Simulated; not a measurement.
# Run report: Ir, single-point calculation (part 1 of 2)

Ir (slab, 12 atoms in the cell), computed with DFT PBE+D3(BJ), scalar-relativistic, plane waves, PAW, no spin polarisation.

The structure derives from an entry of the Crystallography Open Database. It belongs to a series of runs on one base structure; here: the slab at its places in the relaxed adsorbed structure. Figures and captions count atoms from 1; the log counts them from 0 in places.

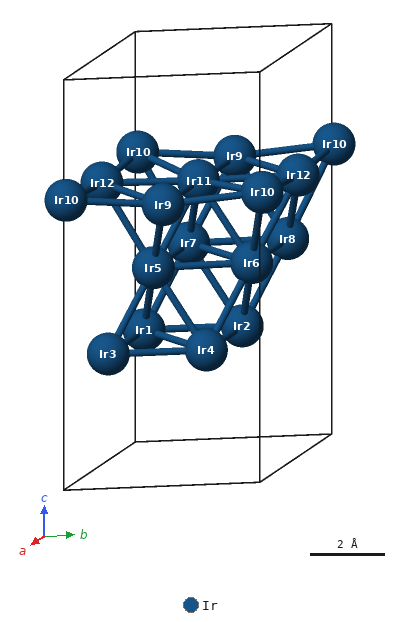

**Figure 1.** The structure (ball-and-stick view of the cell of the calculation, with the vacuum cut short, seen slightly off an axis; atoms are numbered from 1 in the order of the input). An atom can appear more than once, as a periodic image. Near neighbours in the periodic cell (some may lie outside the picture): Ir has 9 Ir at 2.67 to 2.89 Å; Ir has 12 Ir at 2.67 to 2.89 Å.

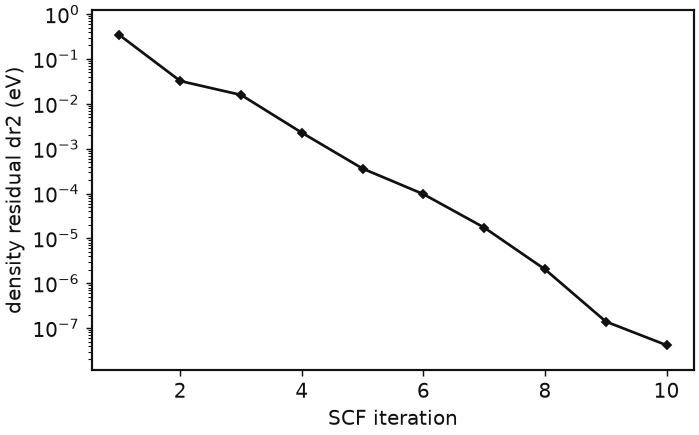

**Figure 2.** Convergence of the self-consistent field: density residual dr2 against the SCF iteration. The residual falls at every step.

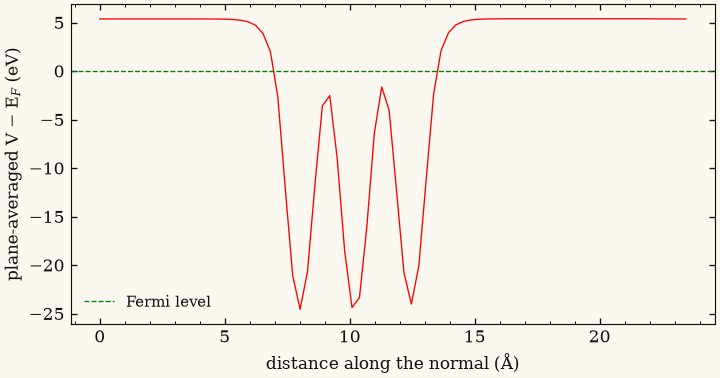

**Figure 3.** Plane average of the electrostatic potential energy of an electron across the cell, from the Fermi level. The vacuum level lies 5.38 eV above the Fermi level.

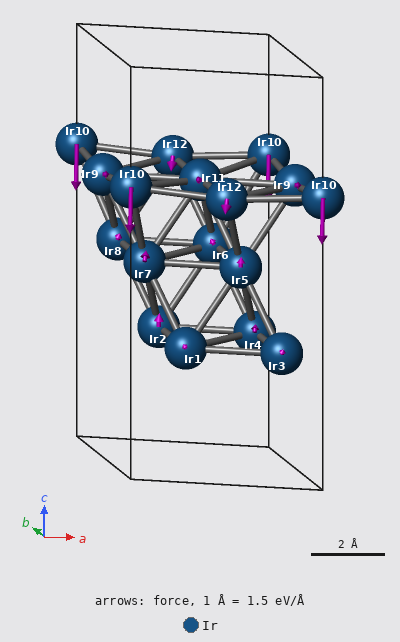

**Figure 4.** Forces on the atoms as pink arrows (ball-and-stick view of the cell of the calculation, with the vacuum cut short, seen slightly off an axis; atoms are numbered from 1 in the order of the input). The largest act on Ir10 (1.94 eV/Å); Ir12 (0.68 eV/Å). The geometry is not a stationary point of this energy.

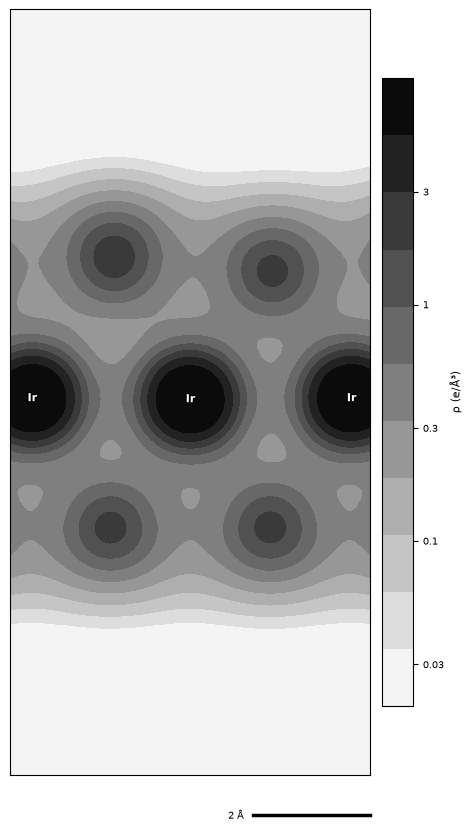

**Figure 5.** Valence electron density on the (100) plane of the calculation cell, a cut from vacuum to vacuum. The section cuts through Ir sites. Ir–Ir (2.69 Å): ρ at the midpoint is about 0.47 e/Å³. Ir–Ir (2.69 Å): ρ is about 0.47 e/Å³ halfway. Ir–Ir (2.74 Å): ρ at the midpoint is about 0.42 e/Å³. The density dies away to nearly zero in the vacuum. The plotted fields are those of the smooth pseudo-waves, so they aren't physical inside the PAW spheres.

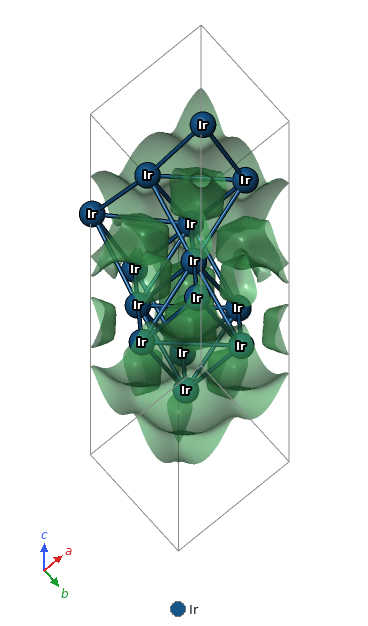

**Figure 6.** Isosurface of the valence electron density at 0.3 e/Å³ (green), seen at an oblique angle. Sticks mark near contacts. At this value the density is joined into sheets; it holds about 95 % of the electrons treated as valence (semicore included). On the grid the lowest density along these lines, outside the cores, is 0.49 e/Å³ (Ir–Ir, 2.67 Å), 0.46 e/Å³ (Ir–Ir, 2.71 Å), 0.41 e/Å³ (Ir–Ir, 2.76 Å) and 0.36 e/Å³ (Ir–Ir, 2.86 Å).

The input that produced these results follows, with the program's output.

The input
```yaml
crystal:
  lattice:
    - [5.4313155572, 0.0, 0.0]
    - [-2.7156577786, 4.7036572485, 0.0]
    - [0.0, 0.0, 23.7426505824]
  atoms:
    - { symbol: Ir, position: [0.3333333333, 0.1666666667, 0.3369463731] }
    - { symbol: Ir, position: [0.3333333333, 0.6666666667, 0.3369463731] }
    - { symbol: Ir, position: [0.8333333333, 0.1666666667, 0.3369463731] }
    - { symbol: Ir, position: [0.8333333333, 0.6666666667, 0.3369463731] }
    - { symbol: Ir, position: [0.6671833939, 0.3359650951, 0.4287496234] }
    - { symbol: Ir, position: [0.6700385265, 0.8380218896, 0.4302604038] }
    - { symbol: Ir, position: [0.1656614538, 0.3323268709, 0.4292249952] }
    - { symbol: Ir, position: [0.167464522, 0.8378169835, 0.4299651896] }
    - { symbol: Ir, position: [-0.0021730788, 0.5062601434, 0.5214621323] }
    - { symbol: Ir, position: [0.0050605522, 0.0141604947, 0.5316501124] }
    - { symbol: Ir, position: [0.5052515381, 0.5062327721, 0.521677464] }
    - { symbol: Ir, position: [0.505131047, 0.0145650292, 0.5234609174] }
basis:
  ecutwfc: 420
kpoints:
  mp_grid: { grid: [4, 4, 1] }
hamiltonian:
  xc: pbe
  dispersion: d3bj
scf:
  occupations: { method: gaussian, width: 0.1 }
output:
  forces: true
  eigenvalues: true
  write_density: true
  volumetric_format: npy
efield:
  axis: 3
  dipole_correction: true
  ramp_width: 0.04
```

Launched with:
```bash
dft run input.yaml --threads 4 --pin off --max-ram 10240MiB --backend cpu --events-out ev --progress --plain --runs-dir out
```

Output
```
Engine: dft, aarch64-unknown-linux-gnu
Pseudopotentials: kind: paw
Pseudopotential: Ir, paw, valence charge 17, recommended cutoff 420 eV (normal), Ir.paw
Functional definition: PBE
  parameter kappa = 0.804
  parameter beta = 0.06672455060314922
  exchange = pbe_x(kappa = kappa, mu = beta*pi^2/3)
  correlation = pbe_c(beta = beta)
Crystal: 12 atoms, lattice volume = 606.555 Å³
Basis set: ecut = 420 eV, 11869 PW (Γ), exchange–correlation on 80×80×320 points (8 copies of the dense FFT grid, shifted against one another)
Bands: 123, of which v1, the nominal top of the filled ones, is band 102 counted from 1 (101 counted from 0)
Symmetry: 1 space group operations
Space group: P1 (ITA 1), of the structure as read, at distance tolerance 8.5e-5 Å
k-points: 10 of 16 (time reversal used)
Non-local potential: Ir, projectors of the file, l = 0: 3, l = 1: 2, l = 2: 2, l = 3: 1
PAW form: soft (Blöchl's): semilocal exchange-correlation on the pseudo side does not see the compensation charge
PAW one-centre angular grid: Ir, 590 points (default); XC on 64 Gauss nodes
Initial density: superposition of atomic densities (neutral atoms: chi_scale 0, normalization atom), corrected by the library's trained network
Initial wavefunctions: pseudopotential atomic-orbital guess
Functional: x = pbe(κ = 0.804, μ = 0.2195149727645171), c = pbe(β = 0.06672455060314922)
SCF iter   1: F=—  HF=-143221.852107 eV  |F-HF|=—  |Δ(HF+E_count)|=         —  Δρ=4.48e-3  dr2=3.41e-1  ethr=1.77e-3  p=-0.010 e·Å  D=-3.11e-3 V/Å  ΔV_dip=0.07 eV  dr2_dipole=6.91e-2  V_vac-E_F(+/−)=5.22/5.15 eV  ⟨swp⟩=8.4  Hψ=5471  notcnv=0  defer=18
efield: sawtooth ramp at fractional position 0.9143 (placed from the atoms, in the widest stretch of the axis that holds none; the zero of the levels goes with the place), width 0.0400; the density the first Hamiltonian is built on has a dipole p = -0.010 e·Å; the dipole correction subtracts the counter field D = -3.11e-3 V/Å, which shifts the + side's vacuum level by +0.07 eV against the − side's; the planar-averaged density in the ramp window peaks in size at 6.6e-6 e/Å³
preconditioner: auto → LDOS  [metal: Δε(μ)=0.019 eV  Ē_g=5.907 eV  σ=0.100 eV  W_gap=0.11  n_scr=94 (ndim 8)  ℏωp=15.7 eV  f_vac=0.647  D(μ)=19.66/eV (n_scr^D=138)  β→1.0]
SCF iter   2: F=—  HF=-143221.871161 eV  |F-HF|=—  |Δ(HF+E_count)|=   1.91e-2  Δρ=1.68e-3  dr2=3.23e-2  ethr=1.67e-4  p=-0.001 e·Å  D=-3.56e-4 V/Å  ΔV_dip=0.01 eV  dr2_dipole=6.58e-4  V_vac-E_F(+/−)=5.35/5.34 eV  ⟨swp⟩=2.2  Hψ=2100  notcnv=0  defer=45
SCF iter   3: F=—  HF=-143221.868986 eV  |F-HF|=—  |Δ(HF+E_count)|=   2.18e-3  Δρ=8.26e-4  dr2=1.58e-2  ethr=1.58e-5  p=-0.005 e·Å  D=-1.55e-3 V/Å  ΔV_dip=0.04 eV  dr2_dipole=1.00e-3  V_vac-E_F(+/−)=5.39/5.35 eV  ⟨swp⟩=3.1  Hψ=2545  notcnv=0  defer=45
SCF iter   4: F=—  HF=-143221.867494 eV  |F-HF|=—  |Δ(HF+E_count)|=   1.49e-3  Δρ=3.60e-4  dr2=2.27e-3  ethr=7.75e-6  p=-0.003 e·Å  D=-1.02e-3 V/Å  ΔV_dip=0.02 eV  dr2_dipole=2.29e-4  V_vac-E_F(+/−)=5.38/5.36 eV  ⟨swp⟩=2.0  Hψ=1624  notcnv=0  defer=45
SCF iter   5: F=—  HF=-143221.867427 eV  |F-HF|=—  |Δ(HF+E_count)|=   6.69e-5  Δρ=1.53e-4  dr2=3.60e-4  ethr=1.11e-6  p=-0.003 e·Å  D=-8.33e-4 V/Å  ΔV_dip=0.02 eV  dr2_dipole=1.39e-6  V_vac-E_F(+/−)=5.38/5.36 eV  ⟨swp⟩=2.4  Hψ=1709  notcnv=0  defer=45
SCF iter   6: F=—  HF=-143221.867430 eV  |F-HF|=—  |Δ(HF+E_count)|=   2.83e-6  Δρ=6.94e-5  dr2=9.69e-5  ethr=1.77e-7  p=-0.002 e·Å  D=-7.08e-4 V/Å  ΔV_dip=0.02 eV  dr2_dipole=3.51e-6  V_vac-E_F(+/−)=5.39/5.37 eV  ⟨swp⟩=2.2  Hψ=1699  notcnv=0  defer=45
SCF iter   7: F=—  HF=-143221.867926 eV  |F-HF|=—  |Δ(HF+E_count)|=   4.96e-4  Δρ=3.13e-5  dr2=1.74e-5  ethr=4.75e-8  p=-0.002 e·Å  D=-6.80e-4 V/Å  ΔV_dip=0.02 eV  dr2_dipole=4.55e-7  V_vac-E_F(+/−)=5.38/5.37 eV  ⟨swp⟩=2.3  Hψ=1590  notcnv=0  defer=45
SCF iter   8: F=—  HF=-143221.867929 eV  |F-HF|=—  |Δ(HF+E_count)|=   3.15e-6  Δρ=9.07e-6  dr2=2.04e-6  ethr=8.53e-9  p=-0.002 e·Å  D=-6.52e-4 V/Å  ΔV_dip=0.02 eV  dr2_dipole=1.57e-7  V_vac-E_F(+/−)=5.38/5.37 eV  ⟨swp⟩=1.8  Hψ=1496  notcnv=0  defer=45
SCF iter   9: F=—  HF=-143221.867930 eV  |F-HF|=—  |Δ(HF+E_count)|=   7.03e-7  Δρ=3.56e-6  dr2=1.40e-7  ethr=9.99e-10  p=-0.002 e·Å  D=-6.57e-4 V/Å  ΔV_dip=0.02 eV  dr2_dipole=2.38e-13  V_vac-E_F(+/−)=5.38/5.37 eV  ⟨swp⟩=2.0  Hψ=1669  notcnv=0  defer=45
SCF iter  10: F=-143221.867930 eV  HF=-143221.867930 eV  |F-HF|=4.50e-8  |Δ(HF+E_count)|=   2.35e-7  Δρ=1.47e-6  dr2=4.16e-8  ethr=4.90e-11  p=-0.002 e·Å  D=-6.63e-4 V/Å  ΔV_dip=0.02 eV  dr2_dipole=2.99e-11  V_vac-E_F(+/−)=5.38/5.37 eV  ⟨swp⟩=17.3  Hψ=5702  notcnv=0
SCF 1 converged in 10 iterations: F = -143221.867930 eV  dr2 = 4.16e-8
  greatest PAW one-centre occupation: 1.000 electrons in one spin orbital (limit 2), on the Ir atom at site 4 (counted from 0), in its partial waves of l = 0
SCF converged after 10 iterations
Free energy (F): -143221.867930 eV
Harris-Foulkes:  -143221.867930 eV  (|F-HF|=4.50e-8)
Internal energy: -143221.766536 eV  (E = F + TS)
E sigma→0 (E₀):  -143221.817233 eV
Entropy (-TS):   -0.101394 eV (-8.450 meV/atom)
Fermi energy:    3.341317 eV
Dipole field:    D = -0.000667 V/Å  (p = -0.002236 e·Å, saw-weighted, corrected)
Work function:   Φ+ = 5.3848 eV   Φ− = 5.3690 eV
Levels:          The Fermi level and band energies are counted from a zero that moves with the ramp; work functions are not
```

Time and hardware: the PBE+D3(BJ) single point behind this (12 atoms in its input) needed 20 s on 4 threads of Arm Neoverse V1, with a peak memory of 1.7 GiB. The host was shared, and the program was a development build.
